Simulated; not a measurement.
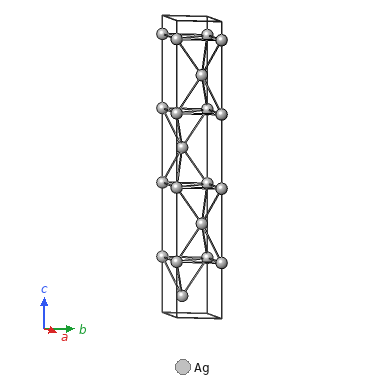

System: Ag, space group P6_3/mmc (No. 194). The picture shows the cell.

Structure:
```
CELL_PARAMETERS angstrom
-2.90521 0.00000 0.00000
-1.45260 -2.51598 0.00000
0.00000 0.00000 18.93399
ATOMIC_POSITIONS crystal
Ag 0.33333 0.33333 0.06250
Ag 0.33333 0.33333 0.56250
Ag 0.66667 0.66667 0.31250
Ag 0.66667 0.66667 0.81250
Ag 0.00000 0.00000 0.93750
Ag 0.00000 0.00000 0.43750
Ag 0.00000 0.00000 0.18750
Ag 0.00000 0.00000 0.68750
```

Calculation: rigid slide of a crystal across a plane by tilting cell vector c, one fault a cell, unrelaxed, by plane-wave density functional theory with PAW datasets, free energies less that of the undisturbed cell; scalar-relativistic. Level: r2SCAN, no spin polarisation.

wave cutoff 500 eV; k mesh 18×18×3; occupations Gaussian; smearing width 0.15 eV; k shift (0, 0, 0) (mesh steps); start relaxed; height of the cut 0 (fraction of cell vector c); slip vector (1, 1) (multiples of cell vectors a and b).

Predict the fault energy and shear traction against slip. The slip takes the values 0.0000, 0.1667, 0.3333, 0.5000.

The highest fault energy among the points, a lower bound to the barrier to rigid slip along this vector, is 524 mJ/m² at slip 0.5, half-way along the vector; at slip 0.333 the energy lies below that of the undisturbed crystal (−7.5 mJ/m²), which is therefore not the lowest state along this slip. The shear traction rises from 0.00 GPa at slip 0.0000 to 12.57 GPa at 0.5000.

| slip (fraction of the slip vector) | fault energy (mJ/m²) | shear traction (GPa) |
| --- | --- | --- |
| 0.0000 | 0.0 | 0.00 |
| 0.1667 | 105.7 | −0.07 |
| 0.3333 | −7.5 | −0.02 |
| 0.5000 | 523.7 | 12.57 |

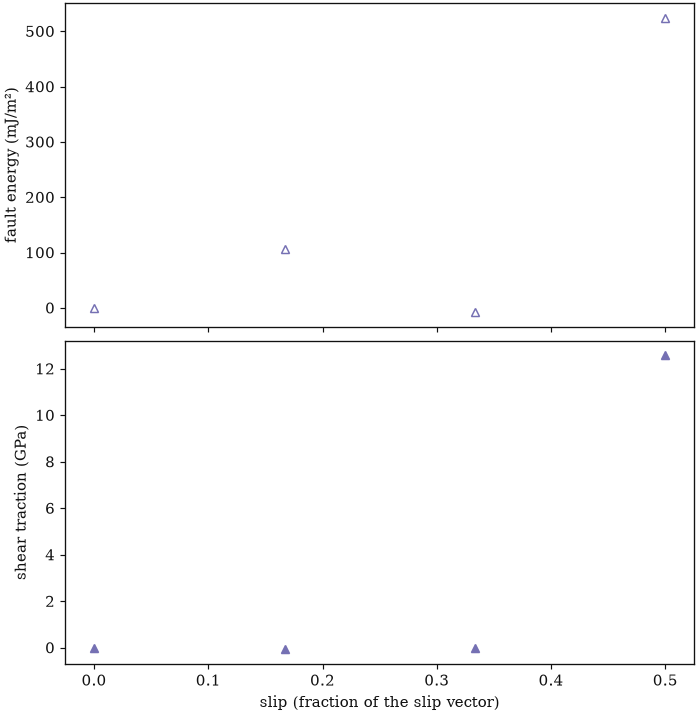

Cost: 4 of the runs behind this (r2SCAN single point; inputs of 8 atoms) needed 14 s to 1.9 min of wall time each, on 2 threads of AMD EPYC 9R45 (Zen 5). Launch command: `dft run input.yaml --threads 2 --pin off --max-ram 5120MiB --backend cpu --events-out ev --progress --plain --runs-dir out`. The hosts were shared, so the times are rough. The program was a development build.
